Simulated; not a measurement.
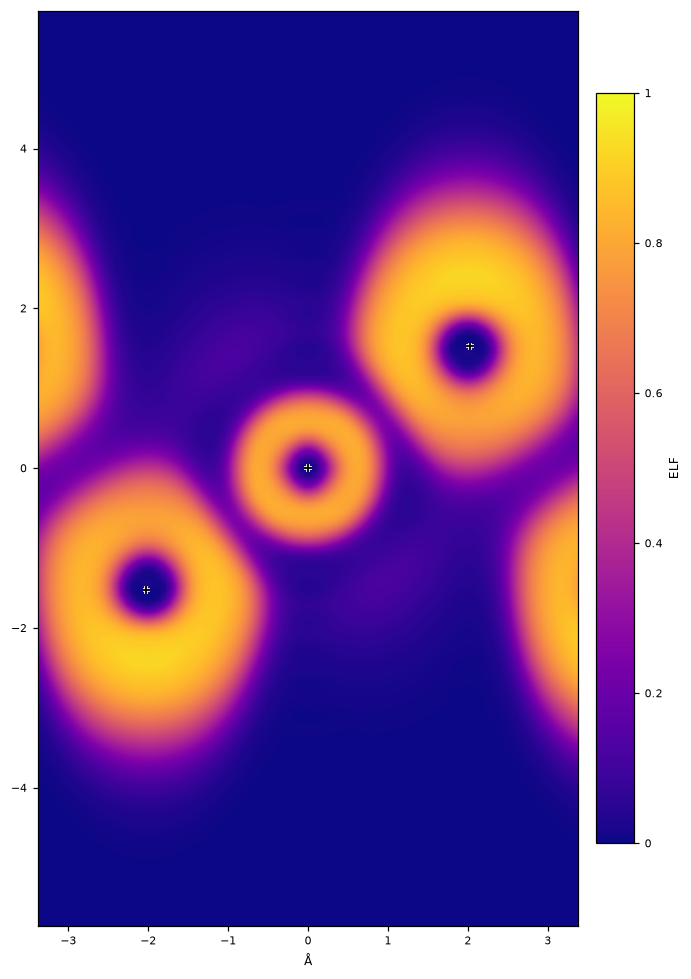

The electron localisation function on a plane through atoms (crosses mark nuclei in the plane).

All numbers below come from DFT PBE+D3(BJ), scalar-relativistic, plane waves, PAW.

Candidates:
A. ZrS2 (slab), a = 3.50 Å, b = 3.50 Å, c = 32.00 Å, α = 90.00°, β = 90.00°, γ = 120.00°. Changed on purpose from its base cell (biaxial strain -0.040, atoms relaxed).
B. Sc2C (slab), a = 3.28 Å, b = 3.28 Å, c = 30.92 Å, α = 90.00°, β = 90.00°, γ = 120.00°. 

Question: Which candidate gave the map?

Answer: Candidate A: ZrS2 on the (110) plane of the calculation cell, a cut from vacuum to vacuum, which holds Zr and S. Zr–S (2.53 Å): the ELF peaks at about 0.85 in the valence shell of S, 0.8 Å from its nucleus, and is about 0.40 at the midpoint.

Wall time of the runs with 3 atoms in the input: PBE+D3(BJ) single point, 30 s; PBE+D3(BJ) relaxation, 45 s. They ran on one thread (processor not recorded). Each time covers all that its run computed. The program was a development build.
